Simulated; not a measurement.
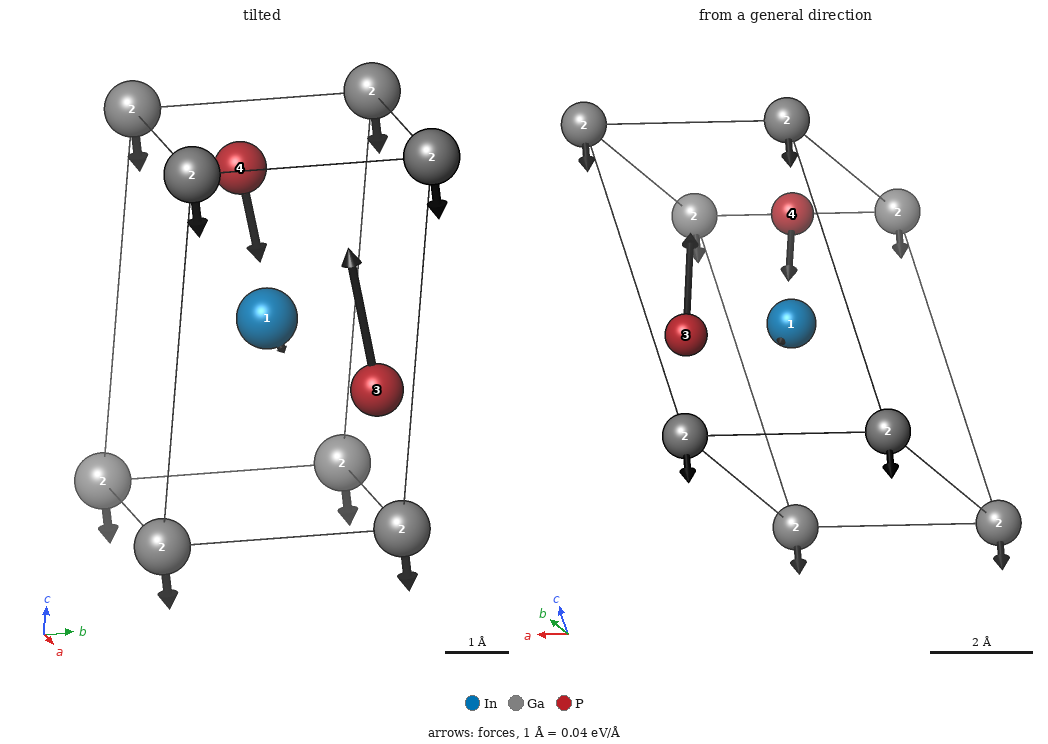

This spheres-only model is shown slightly off an axis and from a general direction. Lines trace the edges of the cell (the run's own, in a reduced setting). The arrows are the computed forces on the atoms.

System: InGaP₂. Calculation details: DFT, HSE06, plane waves, PAW; plane waves up to 420 eV, k-points about 0.31 Å⁻¹ apart, no spin polarisation.

**Is the structure at rest?**

No. The atoms still feel forces of up to about 0.08 eV/Å, above a usual threshold of 0.01 to 0.03 eV/Å.

**Which atom is pushed hardest?**

P3, about 0.08 eV/Å.

Origin of the cell: a structure listed in the Materials Project. The cell was then strained or its atoms displaced on purpose. It went into a calculation with the program.

The HSE06 single point behind this (4 atoms in its input) took 4.9 min on 4 threads of Arm Neoverse V1, with a peak memory of 3.6 GiB. The host was shared, and the program was a development build.
